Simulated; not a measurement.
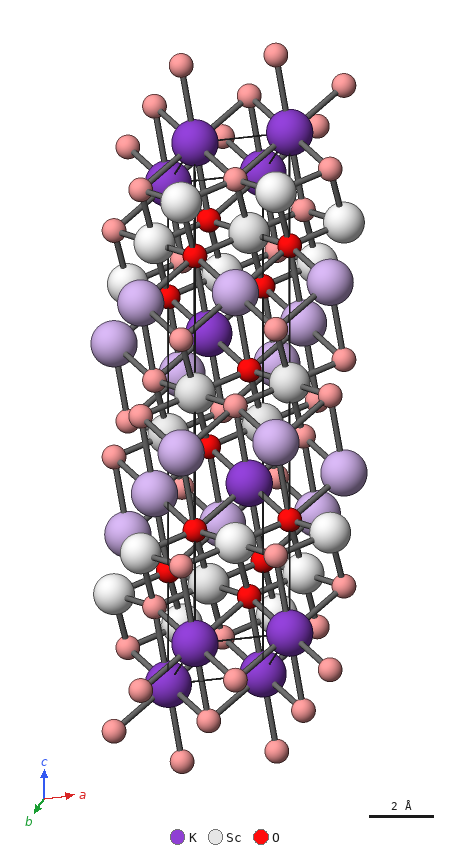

Ball-and-stick representation of a periodic structure, projected from a general direction. The frame is the conventional unit cell; atoms at its boundary are shown with their periodic copies. Bonds that leave the box are completed with the atoms at their other ends, in fainter colours.

KScO$_{2}$, space group R-3m (No. 166), a = 3.09 Å, b = 3.09 Å, c = 17.59 Å, α = 90.00°, β = 90.00°, γ = 120.00°.

Calculation details: unnamed code, DFT LDA, scalar-relativistic, plane waves, PAW; 420 eV cutoff, k-points about 0.26 Å⁻¹ apart, Gaussian smearing of 0.05 eV, no spin polarisation.

Q: What is the band gap, if any?

A: An insulator at this level, with a gap of 3.63 eV on the k-mesh (the true edges may lie between mesh points, so the gap can be somewhat smaller).

Q: Which way would the volume go on relaxing?

A: The computed pressure is 10.2 GPa (compressed: it would expand).

Its origin is a structure listed in the Materials Project. The cell was then strained or its atoms displaced on purpose. It went into a calculation with the program.

At this level of theory the cell isn't at rest (compressed, at 10 GPa and force components up to 0.6 eV/Å), so its distances can differ from those at equilibrium, the more so the softer the solid.

The LDA single point behind this (4 atoms in its input) needed 2.2 s of wall time on one thread (processor not recorded). The program was a development build.
